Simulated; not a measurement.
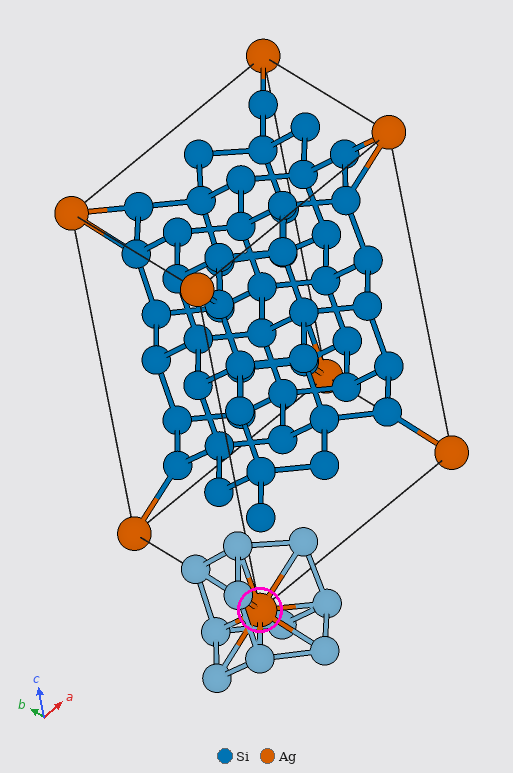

The figure gives a ball-and-stick picture of the atoms, viewed slightly off an axis. Atoms at the boundary of the simulation cell (the box) are drawn once for each face, edge or corner they touch. The neighbours of the ringed atom that lie outside the box are added in fainter colours.

The composition is Si54Ag.

How do the bonded atoms link up through the crystal?

The bonds build a three-dimensional framework.

Look at the ringed atom: what is it and what does it bond to?

It is the only silver atom in the cell, bonded to ten Si.

The initial geometry was a structure listed in the Materials Project, repeated into a supercell with a point defect put in. Later steps of the study changed the cell or its atoms. The atoms were relaxed in a fixed cell with the program, DFT PBE, scalar-relativistic, plane waves, PAW.

The PBE relaxation behind this (55 atoms in its input) took 67 s of wall time on 8 threads of Intel Xeon Platinum 8259CL (Skylake/Cascade Lake), with a peak memory of 7.8 GiB. The host was shared, so the time is rough. The program was a development build.
